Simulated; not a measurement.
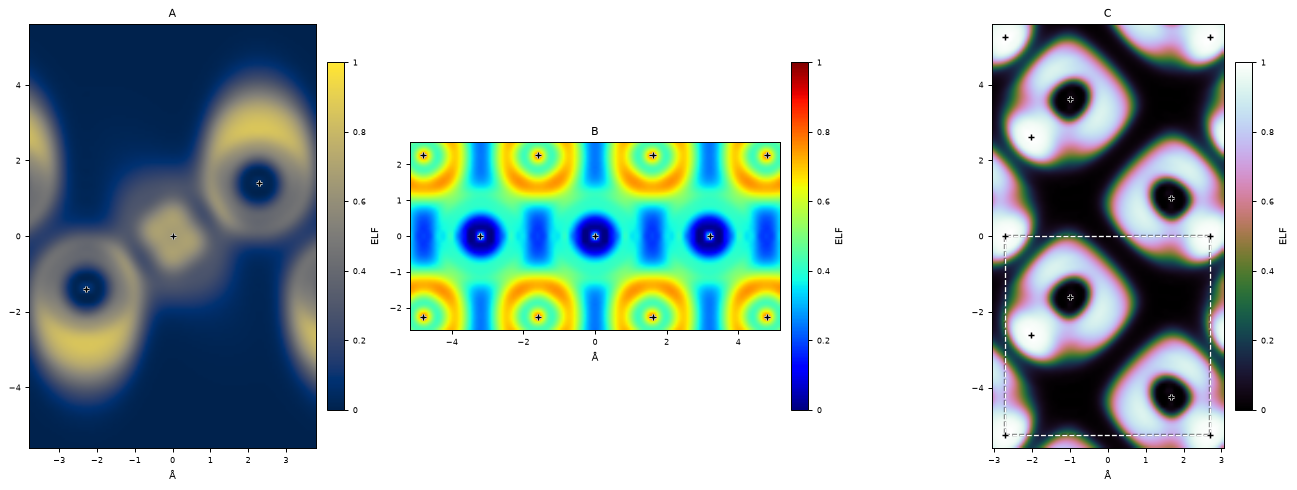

The ELF of 3 systems, each on a plane through atoms (crosses mark nuclei in the plane).

Method: DFT, PBE, plane waves, PAW.

System 1: HBr, the (100) plane of the conventional cell. Space group Cmc2₁; started from the measured structure prototype, which need not be the ambient phase; changed on purpose from its base cell (epitaxial xy strain +3.5%).

```
CELL_PARAMETERS angstrom
6.32466 0.00000 0.00000
0.00000 -5.40736 0.00000
0.00000 0.00000 -5.24259
ATOMIC_POSITIONS crystal
H 0.00000 0.93814 0.81449
H 0.50000 0.43814 0.81449
H 0.00000 0.06186 0.31449
H 0.50000 0.56186 0.31449
Br 0.00000 0.74485 0.00651
Br 0.50000 0.24485 0.00651
Br 0.00000 0.25515 0.50651
Br 0.50000 0.75515 0.50651
```

System 2: SiGe, the (011) plane of the conventional cell. Space group Pm-3m; started from the CsCl prototype, which need not be the ambient phase.

```xyz
2
Lattice="3.2102 0.0000 0.0000 0.0000 3.2102 0.0000 0.0000 0.0000 3.2102" Properties=species:S:1:pos:R:3 pbc="T T T"
Ge    0.0000    0.0000    0.0000
Si    1.6051    1.6051    1.6051
```

System 3: Te$_{2}$Pt (slab), the (110) plane of the calculation cell, a cut from vacuum to vacuum. Started from the 1T monolayer prototype, which need not be the ambient phase; changed on purpose from its base cell (uniaxial y strain -1.0%).

```
CELL_PARAMETERS angstrom
3.98340 0.00000 0.00000
-1.99170 3.41522 0.00000
0.00000 0.00000 30.52659
ATOMIC_POSITIONS crystal
Pt 0.00000 0.00000 0.29482
Te 0.33439 0.66879 0.34091
Te 0.66561 0.33121 0.24874
```

Which map belongs to which system?

Panel A is system 3, Te$_{2}$Pt: the plane holds Pt and Te. Te–Pt (2.69 Å): the ELF is about 0.55 at the midpoint. Panel B is system 2, SiGe: the plane holds Ge and Si. Si–Ge (2.78 Å): the ELF peaks at about 0.75 in the valence shell of Si, 0.9 Å from its nucleus, and is about 0.55 at the midpoint. Panel C is system 1, HBr: the plane holds H and Br. Br–H (1.45 Å): the ELF climbs to about 1 towards the hydrogen, as it does in any bond to H (an ordinary covalent bond to hydrogen).

Wall-clock times: PBE band structure (2 atoms), 1.4 s on 2 threads; PBE single point (2 runs, 3 to 4 atoms), 4.5 to 13 s each on 4 threads. They ran on Arm Neoverse V1. Launch command of the longest: `dft run input.yaml --threads 4 --pin off --max-ram 5529MiB --backend cpu --events-out ev --progress --plain --runs-dir out`. Each time covers all that its run computed. The hosts were shared with other jobs. The program was a development build.
